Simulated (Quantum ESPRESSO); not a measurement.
# Run report: SiO$_{2}$, single-point calculation (part 2 of 2)

The same run, continued: SiO$_{2}$ (P4₂/mnm, 6 atoms in the cell); Kohn-Sham DFT of a periodic cell, PBEsol, GBRV 1.5 PBEsol, no spin polarisation (Quantum ESPRESSO 7.5); cutoff 612.26 eV, 6×6×10 k-mesh, fermi-dirac of 0.05 eV. The structure derives from a Materials Project entry. The volume is scaled by 0.94.

### The program's output, continued
```
    -8.9112  -8.9112  -7.4352  -7.4352   1.1836   1.1836   2.9445   2.9445
     4.0526   4.0526   6.8163   6.8163   8.2042   8.2042   8.7895   8.7895
    20.0690  20.0690  21.3941  21.3941  23.1858  23.1858  25.4229  25.4229

          k = 0.0000-0.5000 0.0000 (  1572 PWs)   bands (ev):

   -10.6511 -10.6511  -7.5511  -7.5511   1.3185   1.3185   6.2489   6.2489
     6.2909   6.2909   6.8649   6.8649   8.1280   8.1280   9.7676   9.7676
    18.9394  18.9394  20.1078  20.1078  21.9747  21.9747  24.7171  24.7171

          k = 0.0000-0.5000 0.1572 (  1576 PWs)   bands (ev):

   -10.5298 -10.5298  -7.5119  -7.5119   1.4342   1.4342   5.1304   5.1304
     6.5244   6.5244   7.1709   7.1709   7.9046   7.9046   9.6954   9.6954
    19.4134  19.4134  20.6833  20.6833  22.0291  22.0291  23.9826  23.9826

          k = 0.0000-0.5000 0.3143 (  1562 PWs)   bands (ev):

   -10.1824 -10.1824  -7.4233  -7.4233   1.7564   1.7564   3.7214   3.7214
     5.8897   5.8897   7.4126   7.4126   7.8077   7.8077   9.4981   9.4981
    20.2002  20.2002  21.8002  21.8002  22.2713  22.2713  23.4871  23.4871

          k = 0.0000-0.5000 0.4715 (  1552 PWs)   bands (ev):

    -9.6659  -9.6659  -7.3681  -7.3681   2.1700   2.1700   2.4557   2.4557
     4.9167   4.9167   7.3005   7.3005   8.0652   8.0652   9.2709   9.2709
    20.3736  20.3736  21.2997  21.2997  23.6499  23.6499  24.2419  24.2420

          k = 0.0000-0.5000 0.6287 (  1546 PWs)   bands (ev):

    -9.1127  -9.1127  -7.4336  -7.4336   1.5575   1.5575   2.5215   2.5215
     4.2605   4.2605   6.9701   6.9701   8.3679   8.3679   9.1137   9.1137
    20.0839  20.0839  21.0007  21.0007  23.3049  23.3049  25.2385  25.2385

          k = 0.0000-0.5000-0.7858 (  1548 PWs)   bands (ev):

    -8.8280  -8.8280  -7.5270  -7.5270   1.2643   1.2643   2.5684   2.5684
     4.1278   4.1278   6.7646   6.7646   8.5216   8.5216   9.0433   9.0433
    19.9146  19.9146  20.9378  20.9378  23.0470  23.0470  25.6602  25.6602

          k = 0.1667 0.1667 0.0000 (  1556 PWs)   bands (ev):

   -11.6418  -9.0317  -8.2025  -7.3797   0.2480   3.4158   4.1254   5.2174
     5.5885   6.5778   7.3485   7.6314   8.3520   9.0368   9.7208  10.4770
    17.6443  18.1543  19.4303  20.0757  22.6846  23.3159  24.0507  24.5342

          k = 0.1667 0.1667 0.1572 (  1558 PWs)   bands (ev):

   -11.5061  -8.9482  -8.1258  -7.3589   0.3328   3.3186   4.2354   5.2054
     5.3227   6.2174   7.1604   7.2004   7.7509   9.1952   9.6554  10.4447
    18.0609  18.8363  19.9650  20.6419  22.3481  23.2430  24.4558  24.4598

          k = 0.1667 0.1667 0.3143 (  1559 PWs)   bands (ev):

   -11.1110  -8.7289  -7.9151  -7.3271   0.5282   2.9427   4.3878   4.5070
     5.4494   5.4797   6.3274   6.4731   7.1350   9.1744   9.4345  10.2301
    18.7966  20.4535  21.1443  21.7416  21.9565  23.6472  24.2750  24.5479

          k = 0.1667 0.1667 0.4715 (  1562 PWs)   bands (ev):

   -10.4959  -8.4912  -7.6315  -7.3486   0.6304   2.6153   3.2160   4.3207
     4.9297   5.3998   5.4539   6.5313   6.9888   8.8873   9.0265   9.7579
    19.2641  21.0907  21.6543  22.7328  22.9089  23.7065  24.3509  24.7089

          k = 0.1667 0.1667 0.6287 (  1562 PWs)   bands (ev):

    -9.7418  -8.5099  -7.3919  -7.3788   0.5839   2.1321   2.8129   3.5925
     4.0982   5.0827   5.8922   7.1044   7.2429   8.4323   8.4904   9.0851
    19.5456  20.7178  21.6525  22.9706  23.7384  23.7768  24.1333  24.3869

          k = 0.1667 0.1667-0.7858 (  1562 PWs)   bands (ev):

    -9.0221  -8.9711  -7.3833  -7.2757   0.6081   1.6509   3.0742   3.2910
     3.6832   4.8939   6.2011   7.3220   7.9237   8.0487   8.1119   8.5590
    19.7467  20.4497  21.5443  23.0071  23.4179  23.8586  24.1847  24.9767

          k = 0.1667 0.3333 0.0000 (  1568 PWs)   bands (ev):

   -11.2135  -9.7381  -8.0858  -7.4651   0.8208   2.6011   4.7551   5.9029
     6.0864   6.8094   6.9183   7.7598   8.0130   8.2390   9.5177   9.9965
    18.1670  18.7976  19.7679  20.4429  22.3845  23.3618  23.9684  24.7229

          k = 0.1667 0.3333 0.1572 (  1567 PWs)   bands (ev):

   -11.0837  -9.6359  -8.0171  -7.4347   0.9144   2.5925   4.5288   5.5193
     5.8811   6.3133   7.2081   7.4065   7.5292   8.4903   9.4737  10.0279
    18.5947  19.3658  20.2478  20.9829  22.5194  23.1559  23.5141  24.7237

          k = 0.1667 0.3333 0.3143 (  1554 PWs)   bands (ev):

   -10.7081  -9.3528  -7.8339  -7.3743   1.1295   2.3857   3.9347   4.5420
     5.2181   6.0448   6.5410   6.9977   7.5809   8.6544   9.2983   9.9576
    19.2290  20.5036  21.2670  22.1182  22.4636  23.2776  23.4571  23.9785

          k = 0.1667 0.3333 0.4715 (  1557 PWs)   bands (ev):

   -10.1331  -8.9736  -7.6070  -7.3638   1.0911   1.9958   3.0805   4.0439
     4.3631   5.1016   6.4954   7.2923   7.5491   8.6797   8.9839   9.6955
    19.4053  20.4320  21.8098  22.4442  23.0851  23.7112  23.9495  24.5793

          k = 0.1667 0.3333 0.6287 (  1562 PWs)   bands (ev):

    -9.4575  -8.7030  -7.4700  -7.4175   0.6452   1.5965   2.7763   3.5135
     3.6827   4.8543   6.5542   7.5141   7.7724   8.5639   8.6941   9.3003
    19.3548  19.9471  21.5533  22.2486  23.1992  23.8243  24.1687  24.9120

          k = 0.1667 0.3333-0.7858 (  1558 PWs)   bands (ev):

    -8.9064  -8.8434  -7.5046  -7.3848   0.4453   1.3359   2.7639   3.2402
     3.4915   4.8694   6.6032   7.4383   8.1808   8.3296   8.7174   8.9840
    19.3362  19.7500  21.3506  22.2574  22.8819  23.8127  24.2430  25.3486

          k = 0.1667-0.5000 0.0000 (  1584 PWs)   bands (ev):

   -10.5468 -10.5468  -7.7652  -7.7652   1.6397   1.6397   5.9283   5.9283
     6.3755   6.3755   7.1010   7.1010   8.0096   8.0096   9.5812   9.5812
    18.7929  18.7929  20.3484  20.3484  22.4097  22.4097  24.9637  24.9637

          k = 0.1667-0.5000 0.1572 (  1570 PWs)   bands (ev):

   -10.4278 -10.4278  -7.7147  -7.7147   1.7064   1.7064   5.1639   5.1639
     6.3705   6.3705   7.2294   7.2294   7.8481   7.8481   9.5850   9.5850
    19.2496  19.2496  20.8798  20.8798  22.4487  22.4487  24.1278  24.1279

          k = 0.1667-0.5000 0.3143 (  1566 PWs)   bands (ev):

   -10.0883 -10.0883  -7.5913  -7.5913   1.8084   1.8084   4.0097   4.0097
     5.6391   5.6391   7.3560   7.3560   7.8753   7.8753   9.4990   9.4990
    19.9135  19.9135  22.0756  22.0756  22.5135  22.5135  23.6728  23.6729

          k = 0.1667-0.5000 0.4715 (  1550 PWs)   bands (ev):

    -9.5885  -9.5885  -7.4761  -7.4761   1.5517   1.5517   3.3217   3.3217
     4.6629   4.6629   7.3754   7.3754   8.1025   8.1025   9.3206   9.3206
    19.8209  19.8209  21.9596  21.9596  23.3452  23.3452  24.5702  24.5703

          k = 0.1667-0.5000 0.6287 (  1558 PWs)   bands (ev):

    -9.0652  -9.0652  -7.4649  -7.4649   0.9774   0.9774   3.0388   3.0388
     4.2166   4.2166   7.2224   7.2224   8.3478   8.3478   9.1723   9.1723
    19.4503  19.4503  21.5492  21.5492  23.4862  23.4862  24.6011  24.6012

          k = 0.1667-0.5000-0.7858 (  1560 PWs)   bands (ev):

    -8.8062  -8.8062  -7.5111  -7.5111   0.7261   0.7261   2.8393   2.8393
     4.2357   4.2357   7.0988   7.0988   8.4634   8.4634   9.1173   9.1173
    19.2899  19.2899  21.3805  21.3805  23.3587  23.3587  24.6696  24.6696

          k = 0.3333 0.3333 0.0000 (  1578 PWs)   bands (ev):

   -10.8325  -9.8236  -8.4048  -7.8013   1.5337   2.9402   4.4947   6.1888
     6.2838   6.7344   6.9243   7.5639   8.0208   8.1103   8.9776   9.5774
    18.2470  18.9170  20.2522  20.9246  22.6666  23.9070  24.4359  24.6474

          k = 0.3333 0.3333 0.1572 (  1562 PWs)   bands (ev):

   -10.7091  -9.7221  -8.3229  -7.7507   1.5737   2.7489   4.5529   5.5261
     5.9911   6.4823   6.9000   7.3911   7.5082   8.5570   9.0010   9.6986
    18.6927  19.3726  20.7031  21.4471  22.6275  23.8282  23.9325  24.6034

          k = 0.3333 0.3333 0.3143 (  1564 PWs)   bands (ev):

   -10.3550  -9.4419  -8.0970  -7.6276   1.5757   2.1391   4.4929   4.5278
     5.2411   5.7456   6.2148   7.5304   7.5716   8.7537   9.0383   9.7724
    19.2862  20.0193  21.7639  22.4676  22.6396  23.5453  23.9591  24.4563

          k = 0.3333 0.3333 0.4715 (  1559 PWs)   bands (ev):

    -9.8247  -9.0657  -7.7906  -7.5140   1.0541   1.4538   3.7865   3.8285
     4.2575   5.7143   5.9213   7.6503   7.9175   8.7448   9.0094   9.6489
    19.1832  19.7396  22.4719  22.6883  23.0211  23.0575  24.6631  24.8398

          k = 0.3333 0.3333 0.6287 (  1549 PWs)   bands (ev):

    -9.2353  -8.7650  -7.5151  -7.4987   0.3173   0.8725   2.9715   3.2070
     4.0091   5.8810   6.0789   7.6639   8.3435   8.6536   8.8732   9.4178
    18.8855  19.1712  22.1746  22.5537  22.5924  23.0791  24.6521  25.4660

          k = 0.3333 0.3333-0.7858 (  1550 PWs)   bands (ev):

    -8.8354  -8.7644  -7.5317  -7.4019   0.0226   0.6191   2.6547   2.8751
     4.1009   5.8646   6.2767   7.6641   8.5154   8.6028   8.8507   9.2431
    18.7820  18.9221  21.9828  22.3800  22.3847  23.1769  24.4112  25.3901

          k = 0.3333-0.5000 0.0000 (  1564 PWs)   bands (ev):

   -10.2876 -10.2876  -8.2290  -8.2290   2.3905   2.3905   5.2603   5.2603
     6.5930   6.5930   7.6188   7.6188   7.7258   7.7258   9.0652   9.0652
    18.6136  18.6136  20.8569  20.8569  23.3601  23.3601  24.9404  24.9404

          k = 0.3333-0.5000 0.1572 (  1566 PWs)   bands (ev):

   -10.1752 -10.1752  -8.1568  -8.1568   2.3187   2.3187   5.0395   5.0395
     6.2827   6.2827   7.0797   7.0797   8.0414   8.0414   9.2082   9.2082
    19.0435  19.0435  21.3169  21.3169  23.3214  23.3214  24.3521  24.3521

          k = 0.3333-0.5000 0.3143 (  1566 PWs)   bands (ev):

    -9.8580  -9.8580  -7.9635  -7.9635   1.9469   1.9469   4.5171   4.5171
     5.4076   5.4076   6.8510   6.8510   8.2999   8.2999   9.3492   9.3492
    19.5861  19.5861  22.2637  22.2637  23.2288  23.2288  24.1407  24.1407

          k = 0.3333-0.5000 0.4715 (  1558 PWs)   bands (ev):

    -9.4050  -9.4050  -7.7214  -7.7214   1.1662   1.1662   3.7335   3.7335
     4.9409   4.9409   6.9274   6.9274   8.5430   8.5430   9.3316   9.3316
    19.3228  19.3228  22.5277  22.5277  23.0240  23.0240  25.0801  25.0801

          k = 0.3333-0.5000 0.6287 (  1546 PWs)   bands (ev):

    -8.9610  -8.9610  -7.5380  -7.5380   0.4007   0.4007   2.9086   2.9086
     5.0595   5.0595   7.0345   7.0345   8.6955   8.6955   9.2586   9.2586
    18.8295  18.8295  22.0523  22.0523  22.9556  22.9556  24.9204  24.9205

          k = 0.3333-0.5000-0.7858 (  1540 PWs)   bands (ev):

    -8.7615  -8.7615  -7.4792  -7.4792   0.0939   0.0939   2.5825   2.5825
     5.1681   5.1681   7.0716   7.0716   8.7249   8.7249   9.2404   9.2404
    18.6231  18.6231  21.8536  21.8536  22.8737  22.8737  24.7090  24.7090

          k =-0.5000-0.5000 0.0000 (  1528 PWs)   bands (ev):

   -10.1115 -10.1115  -8.5010  -8.5010   2.9036   2.9036   4.7982   4.7982
     6.7556   6.7556   7.5307   7.5307   8.1809   8.1809   8.4876   8.4876
    18.5656  18.5656  21.1223  21.1223  24.1657  24.1657  24.5953  24.5953

          k =-0.5000-0.5000 0.1572 (  1548 PWs)   bands (ev):

   -10.0045 -10.0045  -8.4167  -8.4167   2.6975   2.6975   4.8109   4.8109
     6.5335   6.5335   6.7301   6.7301   8.5556   8.5556   8.6671   8.6671
    18.9818  18.9818  21.5544  21.5544  24.1683  24.1683  24.1972  24.1972

          k =-0.5000-0.5000 0.3143 (  1564 PWs)   bands (ev):

    -9.7059  -9.7059  -8.1839  -8.1839   2.0357   2.0357   4.5437   4.5437
     5.8989   5.8989   6.2022   6.2022   8.7396   8.7396   9.0336   9.0336
    19.4847  19.4847  22.3312  22.3312  23.9210  23.9210  24.1811  24.1811

          k =-0.5000-0.5000 0.4715 (  1576 PWs)   bands (ev):

    -9.2904  -9.2904  -7.8672  -7.8672   1.0608   1.0608   3.5879   3.5879
     5.9181   5.9181   6.1074   6.1074   8.9804   8.9804   9.1383   9.1383
    19.1864  19.1864  22.3411  22.3411  23.2857  23.2857  25.3115  25.3115

          k =-0.5000-0.5000 0.6287 (  1548 PWs)   bands (ev):

    -8.9029  -8.9029  -7.5812  -7.5812   0.1995   0.1995   2.7247   2.7247
     6.1695   6.1695   6.1905   6.1905   9.0823   9.0823   9.1878   9.1878
    18.6441  18.6441  21.9956  21.9956  22.8229  22.8229  25.0725  26.4798

          k =-0.5000-0.5000-0.7858 (  1552 PWs)   bands (ev):

    -8.7386  -8.7386  -7.4631  -7.4631  -0.1442  -0.1442   2.3960   2.3960
     6.2142   6.2142   6.3267   6.3267   9.0284   9.0284   9.2703   9.2703
    18.4116  18.4116  21.8870  21.8870  22.6008  22.6008  24.7545  24.7545

     the Fermi energy is    12.1976 ev

!    total energy              =    -148.66588053 Ry
     estimated scf accuracy    <          3.8E-10 Ry
     smearing contrib. (-TS)   =      -0.00000000 Ry
     internal energy E=F+TS    =    -148.66588053 Ry

     The total energy is F=E-TS. E is the sum of the following terms:
     one-electron contribution =     -12.56754055 Ry
     hartree contribution      =      31.39118347 Ry
     xc contribution           =     -38.61144792 Ry
     ewald contribution        =    -128.87807552 Ry

     convergence has been achieved in   9 iterations

     Computing stress (Cartesian axis) and pressure

          total   stress  (Ry/bohr**3)                   (kbar)     P=      141.18
   0.00086470   0.00000000   0.00000000          127.20        0.00        0.00
   0.00000000   0.00086470   0.00000000            0.00      127.20        0.00
   0.00000000   0.00000000   0.00114980            0.00        0.00      169.14

=------------------------------------------------------------------------------=
   JOB DONE.
=------------------------------------------------------------------------------=
```

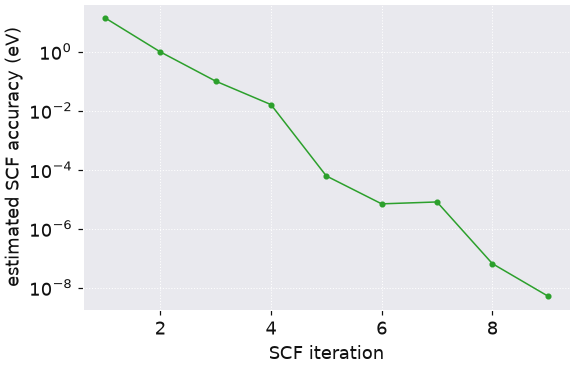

*Convergence of the self-consistent field: estimated SCF accuracy against the iteration.*

The field takes 9 iterations in all.

This output came from the following input.

### Input
```
&CONTROL
  calculation = 'scf'
  prefix = 'pwscf'
  outdir = './tmp'
  pseudo_dir = './pseudo'
  tstress = .true.
  disk_io = 'nowf'
/
&SYSTEM
  ibrav = 0
  nat = 6
  ntyp = 2
  ecutwfc = 45
  ecutrho = 360
  nbnd = 24
  occupations = 'smearing'
  smearing = 'fd'
  degauss = 0.00367493
/
&ELECTRONS
  conv_thr = 1.2d-09
  electron_maxstep = 120
  mixing_beta = 0.5
/
ATOMIC_SPECIES
Si    28.0850 si_pbesol_v1.uspp.F.UPF
O     15.9990 o_pbesol_v1.2.uspp.F.UPF
CELL_PARAMETERS angstrom
   4.1467535482    0.0000000000    0.0000000000
   0.0000000000    4.1467535482    0.0000000000
   0.0000000000    0.0000000000    2.6385102859
ATOMIC_POSITIONS crystal
Si     0.0000000000    0.0000000000    0.0000000000
Si     0.5000000000    0.5000000000    0.5000000000
O      0.8068390000    0.1931610000    0.5000000000
O      0.3068390000    0.3068390000    0.0000000000
O      0.1931610000    0.8068390000    0.5000000000
O      0.6931610000    0.6931610000    0.0000000000
K_POINTS automatic
6 6 10 0 0 0
```

Launch command:
```bash
OMP_NUM_THREADS=1 mpirun -n 2 pw.x -nk 2 -in pw.in > pw.out
```

### Summary

| quantity | value |
| --- | --- |
| outcome | converged |
| space group (tolerance 0.01 Å) | P4₂/mnm (136) |
| electrons treated | 32 |
| free energy | −2022.7023 eV |
| Fermi energy | 12.198 eV |
| gap on the k-point mesh | 6.12 eV |
| pressure | 14.12 GPa |
| hardware | 2 threads of AMD EPYC (Zen 5), 32 GiB of memory available, shared host |
| wall time | 12 s (CPU time 23 s) |
| peak memory | 0.32 GiB |

### Remarks

The cell is under a pressure of 14.1 GPa at this level, so it is not at its equilibrium volume.
